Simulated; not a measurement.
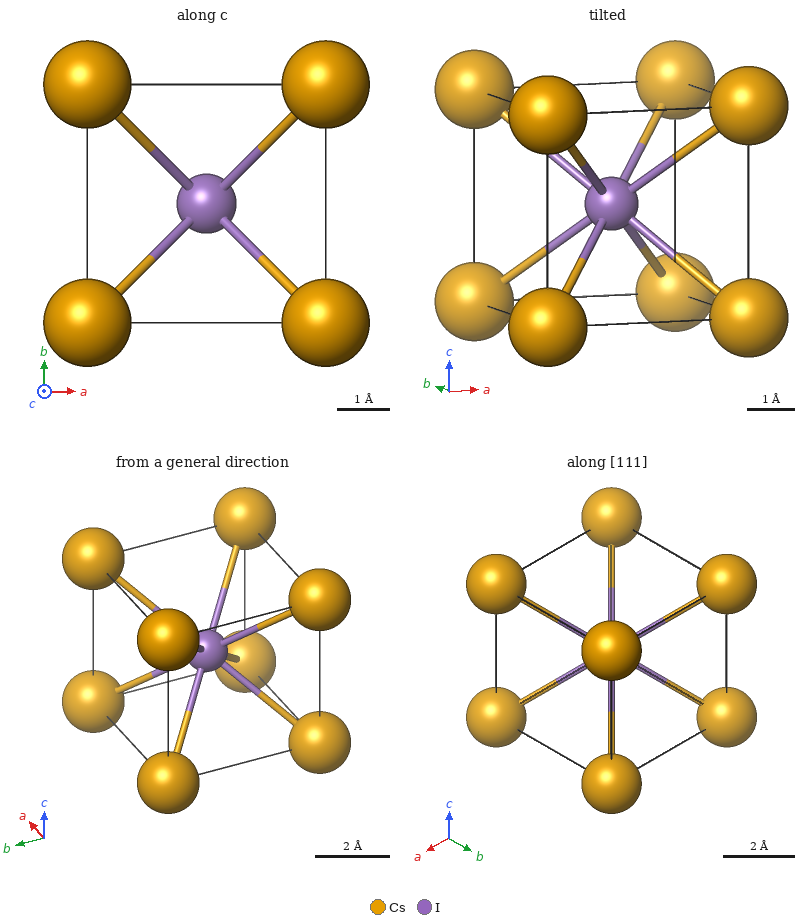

Drawn in the ball-and-stick manner and seen along the c axis, slightly off an axis, from a general direction and along [111]. Lines trace the edges of the conventional unit cell.

The box has a = 4.60 Å, b = 4.60 Å, c = 4.60 Å, α = 90.00°, β = 90.00°, γ = 90.00°.

Question: What is the chemical formula?

Answer: CsI. The cell holds 1 Cs, 1 I, counting shared atoms by their share.

Question: Which of the 230 space groups is it?

Answer: Pm-3m (No. 221), with Cs on 1a and I on 1b.

Question: What extended units do the bonds make?

Answer: The bonds build a three-dimensional framework.

The structure was taken from a structure listed in the Materials Project, with elements exchanged, so it need not be a known form of the compound. Earlier steps of the study may have refined or changed the cell and positions. An electronic-structure calculation with the program was run on it.

Time and hardware: the run behind this (2 atoms in its input, 3 SCF iterations) took 26 s (wall time) on one thread (processor not recorded). The program was a development build.
